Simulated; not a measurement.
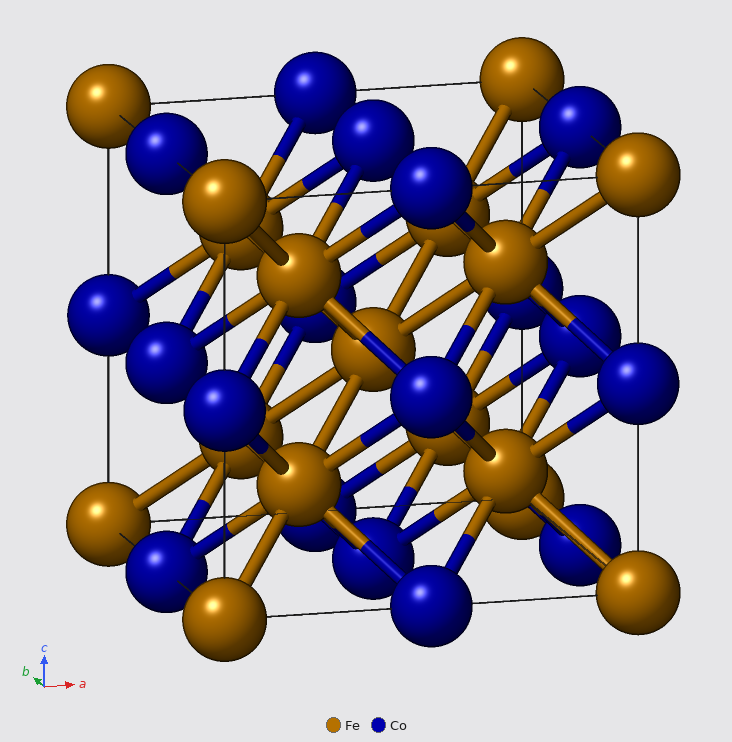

An orthographic ball-and-stick view of the structure, slightly off an axis. Lines trace the edges of the conventional unit cell. Cell: a = 5.69 Å, b = 5.69 Å, c = 5.69 Å, α = 90.00°, β = 90.00°, γ = 90.00°.

The model was built from a structure listed in the Materials Project. Earlier steps of the study may have refined or changed the cell and positions. It went into a calculation with the program.

### Summary of the structure:

It has the composition Fe$_{5}$Co$_{3}$. Space group: Im-3m (No. 229). Lattice: body-centred cubic. The cell has 16 atoms, namely 10 Fe, 6 Co. Each Co atom is coordinated by eight Fe in a cubic arrangement at about 2.5 Å. Fe takes two kinds of site: 2a with eight Fe in a cubic arrangement at about 2.5 Å; 8c with six Co and two Fe in a cubic arrangement (about 2.5 Å to Co, 2.5 Å to Fe). Some metal-metal contacts may not be counted. The bonds build a three-dimensional framework.

Theory: DFT PBE, scalar-relativistic, plane waves, PAW. Numerical settings: plane waves up to 420 eV, k-points about 0.16 Å⁻¹ apart, Gaussian smearing of 0.1 eV, collinear spins.

### Which atoms carry magnetic moments in this run, and how do they order?

The state reached is ferromagnetic. Sizes: Fe 2.5 to 2.7 μB and Co 1.8 μB; net moment 18.4 μB in the run's cell of 8 atoms.

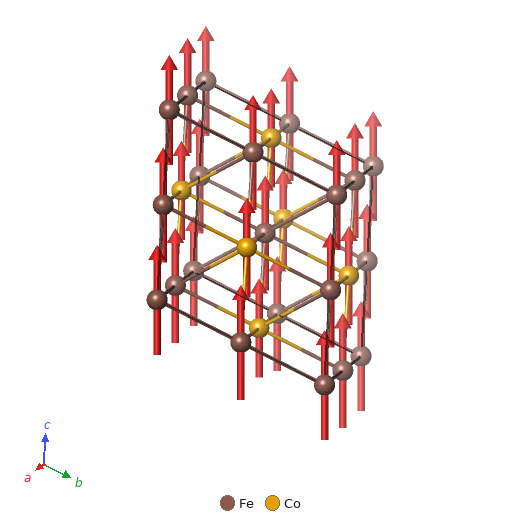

Site moments above 0.25 μB as arrows, small induced ones on non-metal atoms left out (red along the largest or up, blue against, purple across). The run's cell of 8 atoms is drawn, so axes and origin can differ from the first picture.

### Is it conducting or gapped at this level?

No gap: in this calculation bands cross the Fermi level.

### What net charge does each kind of atom have (Bader)?

Fe -0.01 to +0.16 e; Co -0.21 e.

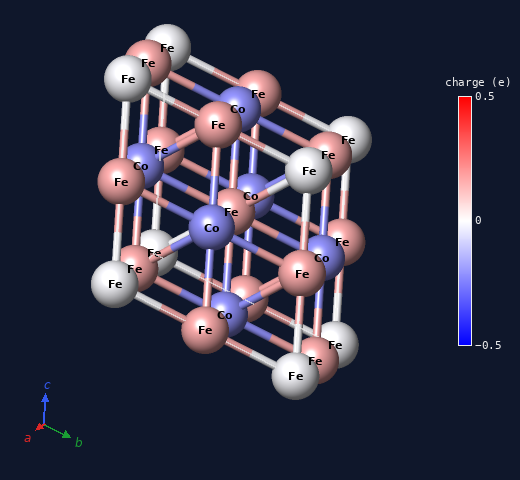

The atoms coloured by those charges. The run's cell of 8 atoms is drawn, so axes and origin can differ from the first picture.

### Does the calculation find this structure at rest?

Yes. All forces vanish to within 0.01 eV/Å. The pressure is 0.0 GPa, close to zero.

The run behind this (8 atoms in its input, 2 SCF iterations) needed 2.6 min on 2 threads of AMD EPYC (Zen 3), with a peak memory of 1.1 GiB. The command was `dft run input.yaml --threads 2 --pin off --max-ram 5120MiB --backend cpu --events-out ev --progress --plain --runs-dir out`. The host was shared with other jobs. The program was a development build.
